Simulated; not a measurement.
B2Ru

```
CELL_PARAMETERS angstrom
2.88826 0.00000 0.00000
0.00000 4.66685 0.00000
0.00000 0.00000 4.05367
ATOMIC_POSITIONS crystal
B 0.00000 0.80339 0.36225
B 0.00000 0.19661 0.36225
B 0.50000 0.30339 0.63775
B 0.50000 0.69661 0.63775
Ru 0.00000 0.00000 0.84693
Ru 0.50000 0.50000 0.15307
```

Space group Pmmn; changed on purpose from its base cell (volume × 1.03, shape and atoms relaxed); computed pressure about −8 GPa in this cell; computed without spin polarisation.

These are results of an electronic-structure code, DFT PBEsol, scalar-relativistic, plane waves, PAW, not measurements.

**What can the converged valence pseudo-density and electron localisation function tell about the bonding?**

B–B (1.84 Å): ρ is about 0.7 e/Å³ halfway; the ELF peaks at about 0.85 between the atoms.
B–Ru (2.17 Å): ρ is about 0.67 e/Å³ halfway; the ELF peaks at about 0.65 in the valence shell of B, 0.7 Å from its nucleus, and is about 0.30 at the midpoint.
B–Ru (2.28 Å): ρ at the midpoint is about 0.54 e/Å³; the ELF peaks at about 0.70 in the valence shell of B, 0.7 Å from its nucleus, and is about 0.30 at the midpoint.

**Metal or insulator at this level of theory?**

It has no gap at the Fermi level at this level of theory.

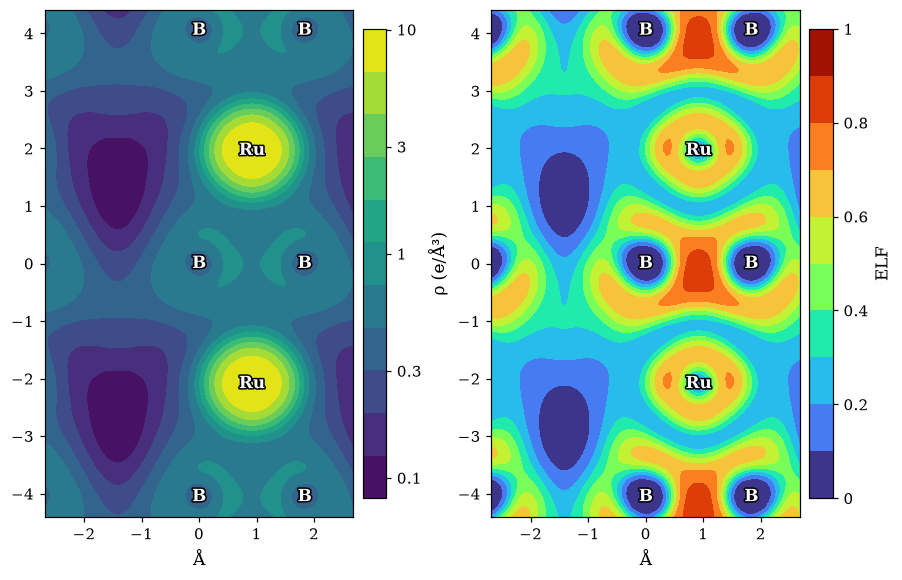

Computed valence pseudo-density and electron localisation function on the (100) plane of the conventional cell, in this order. 

A run of the PBEsol fixed-volume relaxation behind this (6 atoms in its input) needed 34 s on 2 threads of Intel Xeon Platinum 8375C (Ice Lake), with a peak memory of 0.59 GiB. The command was `dft run input.yaml --threads 2 --pin off --max-ram 5120MiB --backend cpu --events-out ev --progress --plain --runs-dir out`. The host was shared, so the time is rough. The program was a development build.
